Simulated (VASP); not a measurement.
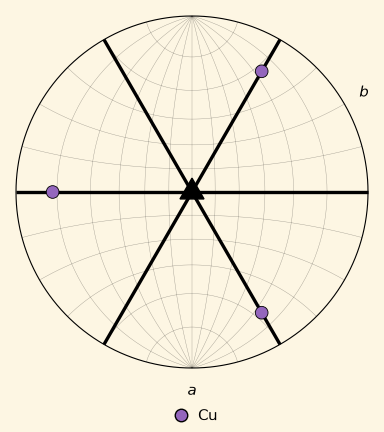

For CuS, a cell listed in the Materials Project, as set up for an electronic-structure calculation: directions from one sulfur atom at (2/3, 1/3, 0.892) to its bonded neighbours, in stereographic projection down c (filled: above the plane of the page or in it, open: below). All values are computed from the atomic coordinates in the standard setting (tolerance 0.002 Å).

Neighbours are counted up to 2.75 Å for Cu. The symmetry elements of the site are drawn in: heavy lines are mirror planes (a heavy rim: a mirror in the plane of the page); lens, triangle, square and hexagon are 2-, 3-, 4- and 6-fold axes, a lens in an open square is −4, a triangle in an open hexagon −6; thin dashed diameters join the ends of axes that lie in the page; a small open circle marks inversion.

```cif
data_structure
_symmetry_space_group_name_H-M 'P 1'
_symmetry_Int_Tables_number 1
_cell_length_a 3.6230
_cell_length_b 3.6230
_cell_length_c 5.3204
_cell_angle_alpha 90.000
_cell_angle_beta 90.000
_cell_angle_gamma 120.000
_cell_volume 60.48
loop_
_atom_site_label
_atom_site_type_symbol
_atom_site_fract_x
_atom_site_fract_y
_atom_site_fract_z
_atom_site_occupancy
Cu1 Cu 0.33333 0.66667 0.98421 1
S1 S 0.66667 0.33333 0.89165 1
```

How many neighbours are there, and at what angles?

Answer. 3: 3 Cu at 2.15 Å. Angles between bonds: 115° (3×).

What is the site's symmetry in the crystal?

Answer. Point group 3m (C3v), order 6: one threefold axis, three mirror planes. In P3m1, No. 156 this is Wyckoff position 1c.

The PBE single point behind this (2 atoms in its input) took 43 s (wall time) on one MPI rank of Intel Xeon Platinum 8259CL (Skylake/Cascade Lake). Command: `mpirun -np 1 vasp_std > vasp.out`. The host was shared with other jobs, which can slow a run.
